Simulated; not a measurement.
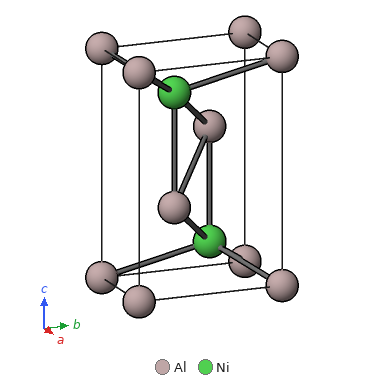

System: a slab cut from Al₃Ni₂ (slab content Al₁₁Ni₈), space group P-3m1 (No. 164). The picture shows the bulk cell.

Starting cell:
```yaml
crystal:
  lattice:
    - [4.00310, 0.00000, 0.00000]
    - [-2.00160, 3.46680, 0.00000]
    - [0.00000, 0.00000, 4.85950]
  atoms:
    - { symbol: Al, position: [0.00000, 0.00000, 0.00000] }
    - { symbol: Al, position: [0.33333, 0.66667, 0.64780] }
    - { symbol: Al, position: [0.66667, 0.33333, 0.35220] }
    - { symbol: Ni, position: [0.33333, 0.66667, 0.14560] }
    - { symbol: Ni, position: [0.66667, 0.33333, 0.85440] }
```

Calculation: spacing and rumpling of the atomic planes of a slab cut from the relaxed bulk cell along the Miller plane (conventional indices), bottom to top, after all atoms relax, plane waves with PAW datasets, Γ-centred k mesh. Level: PBEsol, no spin polarisation.

space group in which the indices count 164; Miller index h 0; Miller index k 1; Miller index l 1; top plane Ni; bottom plane Ni; planes 19; surface cell (1, 1); slab thickness as cut 10.23 Å; vacuum 15 Å; surface area 23.9 Å²; surface a 4.003 Å; surface b 6.296 Å; surface angle 108.5 °; slab atoms 19; wave cutoff 420 eV; k mesh 9×6×1; occupations Gaussian; smearing width 0.1 eV; boundary dipole corrected.

Predict the spacing change of each pair of planes. The cases: 1–2; 2–3; 3–4; 4–5; 5–6; 6–7; 7–8; 8–9; 9–10; 10–11; 11–12; 12–13; 13–14; 14–15; 15–16; 16–17; 17–18; 18–19.

The least value, −0.147 Å, is that of 1–2 and 18–19, and the largest, 0.060 Å, that of 4–5 and 15–16.

```json
{"pair of planes": "1–2", "spacing change (Å)": "-0.147", "spacing to next (Å)": "0.210", "content of the two planes": "Ni and Al"}
{"pair of planes": "2–3", "spacing change (Å)": "-0.007", "spacing to next (Å)": "1.041", "content of the two planes": "Al and Al"}
{"pair of planes": "3–4", "spacing change (Å)": "-0.019", "spacing to next (Å)": "0.338", "content of the two planes": "Al and Ni"}
{"pair of planes": "4–5", "spacing change (Å)": "0.060", "spacing to next (Å)": "0.590", "content of the two planes": "Ni and Al"}
{"pair of planes": "5–6", "spacing change (Å)": "-0.056", "spacing to next (Å)": "0.474", "content of the two planes": "Al and Ni"}
{"pair of planes": "6–7", "spacing change (Å)": "0.007", "spacing to next (Å)": "0.364", "content of the two planes": "Ni and Al"}
{"pair of planes": "7–8", "spacing change (Å)": "-0.016", "spacing to next (Å)": "1.031", "content of the two planes": "Al and Al"}
{"pair of planes": "8–9", "spacing change (Å)": "0.031", "spacing to next (Å)": "0.388", "content of the two planes": "Al and Ni"}
{"pair of planes": "9–10", "spacing change (Å)": "-0.013", "spacing to next (Å)": "0.517", "content of the two planes": "Ni and Al"}
{"pair of planes": "10–11", "spacing change (Å)": "-0.013", "spacing to next (Å)": "0.517", "content of the two planes": "Al and Ni"}
{"pair of planes": "11–12", "spacing change (Å)": "0.031", "spacing to next (Å)": "0.388", "content of the two planes": "Ni and Al"}
{"pair of planes": "12–13", "spacing change (Å)": "-0.016", "spacing to next (Å)": "1.031", "content of the two planes": "Al and Al"}
{"pair of planes": "13–14", "spacing change (Å)": "0.007", "spacing to next (Å)": "0.364", "content of the two planes": "Al and Ni"}
{"pair of planes": "14–15", "spacing change (Å)": "-0.056", "spacing to next (Å)": "0.474", "content of the two planes": "Ni and Al"}
{"pair of planes": "15–16", "spacing change (Å)": "0.060", "spacing to next (Å)": "0.590", "content of the two planes": "Al and Ni"}
{"pair of planes": "16–17", "spacing change (Å)": "-0.019", "spacing to next (Å)": "0.338", "content of the two planes": "Ni and Al"}
{"pair of planes": "17–18", "spacing change (Å)": "-0.007", "spacing to next (Å)": "1.041", "content of the two planes": "Al and Al"}
{"pair of planes": "18–19", "spacing change (Å)": "-0.147", "spacing to next (Å)": "0.210", "content of the two planes": "Al and Ni"}
```

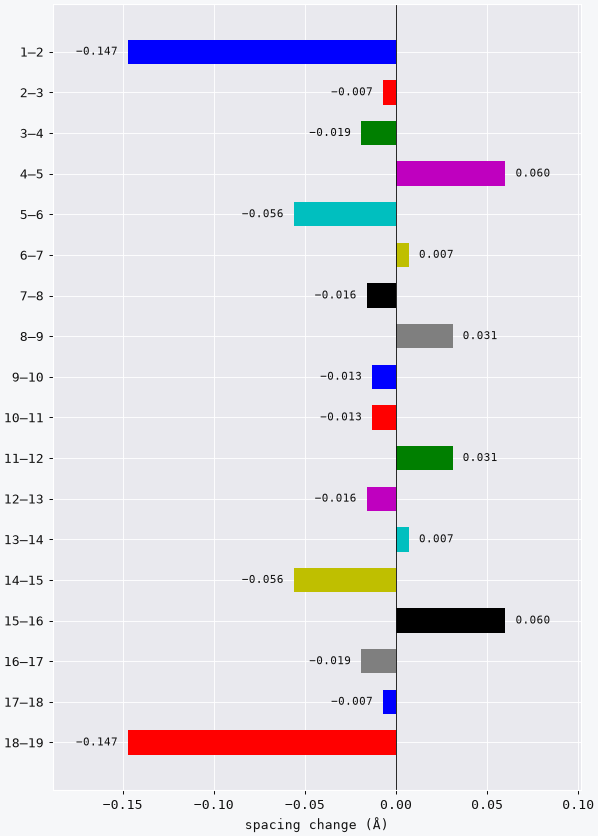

Note: k mesh lowers the symmetry; no spin polarisation, a magnetic state may lie lower; xc potential rough in thin density.

Wall time of the runs: PBEsol cell relaxation (5 atoms), 57 s on one thread; PBEsol single point (2 runs, 5 to 19 atoms), 7.7 s to 6.9 min each on 2 threads; PBEsol relaxation (19 atoms), 24 min on 2 threads. They ran on various AMD EPYC, Arm Neoverse and Intel Xeon processors. Launch command of the longest: `dft run input.yaml --threads 2 --pin off --max-ram 5120MiB --backend cpu --events-out ev --progress --plain --runs-dir out`. The times give a sense of scale, and aren't a controlled comparison. The hosts were shared, so the times are rough. The program was a development build.
